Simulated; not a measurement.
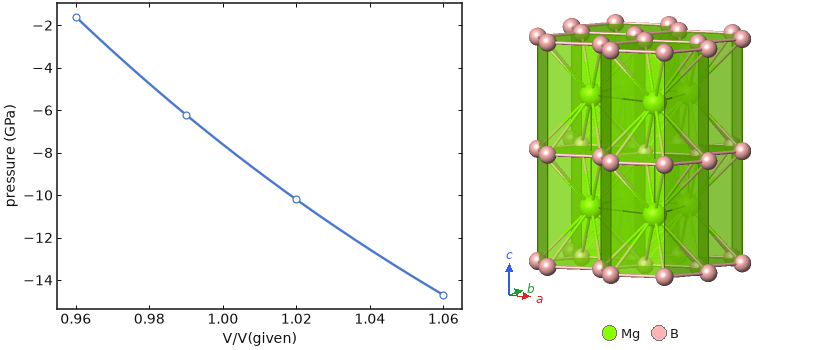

The figure shows the pressure against V/V(given) for MgB₂, space group P6/mmm (No. 191). The conventional cell is drawn beside the plot.

The given structure:
```
Mg B
1.0
     3.08500    0.00000    0.00000
    -1.54250    2.67170    0.00000
     0.00000    0.00000    3.52300
Mg B
1 2
Direct
  0.00000 0.00000 0.00000
  0.33333 0.66667 0.50000
  0.66667 0.33333 0.50000
```

Method: periodic Kohn-Sham DFT of a crystal at fixed atoms, scaled to the stated factor times the given cell; pressure positive in compression. Level: LDA.

- method: all-electron PAW
- relativity: scalar
- k mesh: 15×15×12
- occupations: Fermi–Dirac
- smearing width: 0.05 eV
- nucleus: Gaussian

V(given) is 9.68 Å³/atom.

From this curve and the settings, what does the calculation give for the largest field gradient Vzz at the same points?

The largest field gradient Vzz falls from 1.768 1e21 V/m² at V/V(given) 0.96 to 1.730 1e21 V/m² at 1.06.

```tsv
V/V(given)	largest field gradient Vzz (1e21 V/m²)
0.96	1.768
0.99	1.757
1.02	1.745
1.06	1.730
```

Keep in mind: no gap: field gradients move with the k mesh; the volumes run don't bracket the minimum of the energy, so any equilibrium value is extrapolated; the atomic fractions, and in a volume scan the shape, are frozen while scaling, which makes layered, chain and framework solids too stiff.

Cost: 4 timed runs behind this (inputs of 3 atoms) took 9.8 to 10 s of wall time each, on one thread of Arm Neoverse V2. Launch command: `dft run input.yaml --threads 1 --pin off --max-ram 4096MiB --backend cpu --events-out ev --progress --plain --runs-dir out`. The hosts were shared, so the times are rough. The program was a development build.
